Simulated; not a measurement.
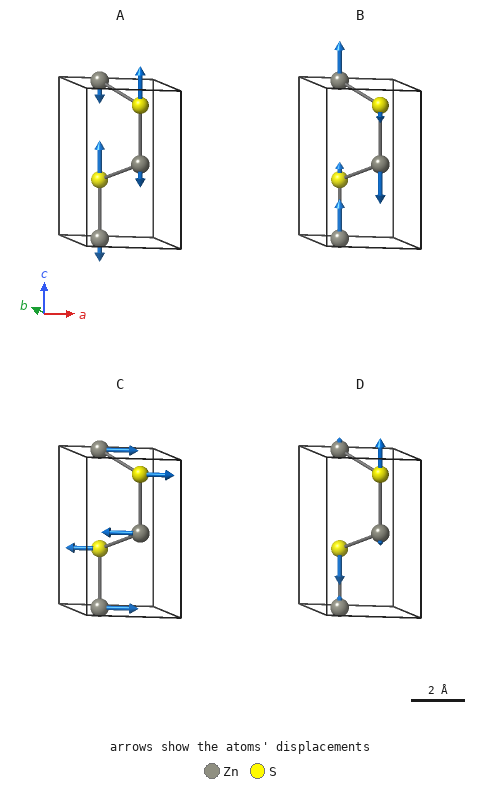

Four optical modes of crystalline ZnS relaxed at 5 GPa at the zone centre, in no order (one member of each degenerate set). The blue arrows give the relative displacements of the atoms. A ball-and-stick model of the cell of the calculation, seen slightly off an axis.

Computed with an electronic-structure code, DFT PBEsol, scalar-relativistic, plane waves, PAW. Set-up: plane-wave cutoff 420 eV; k-point mesh 12 × 12 × 6; occupations fixed; target pressure 5 GPa; no spin polarisation.

Frequencies are those without the non-analytic (LO–TO) term.

Rank the modes by frequency, softest first.

Answer. C (62 cm⁻¹), B (205 cm⁻¹), A (307 cm⁻¹), D (365 cm⁻¹). C, E₂: All motion is along a; atoms of one kind move against one another, with no net shift of any sublattice; it mainly bends the S–Zn bonds; the kinetic energy is shared as Zn 73 %, S 27 %. B, B₁: All motion is along c; atoms of one kind move against one another, with no net shift of any sublattice; the kinetic energy is shared as Zn 95 %, S 5 %. A, A₁: The S sublattice moves against the Zn sublattice, along c; it stretches short S–Zn bonds (2.28 Å); the kinetic energy is shared as S 67 %, Zn 33 %. D, B₁: All motion is along c; atoms of one kind move against one another, with no net shift of any sublattice; it stretches short S–Zn bonds (2.28 Å); the kinetic energy is shared as S 95 %, Zn 5 %.

A run of the PBEsol phonon calculation behind this needed 6.4 min on one thread of Arm Neoverse V2, with a peak memory of 1.8 GiB. The command was `dft run input.yaml --threads 1 --pin off --max-ram 3072MiB --backend cpu --events-out ev --progress --plain --runs-dir out`. The host was shared, so the time is rough. The program was a development build.
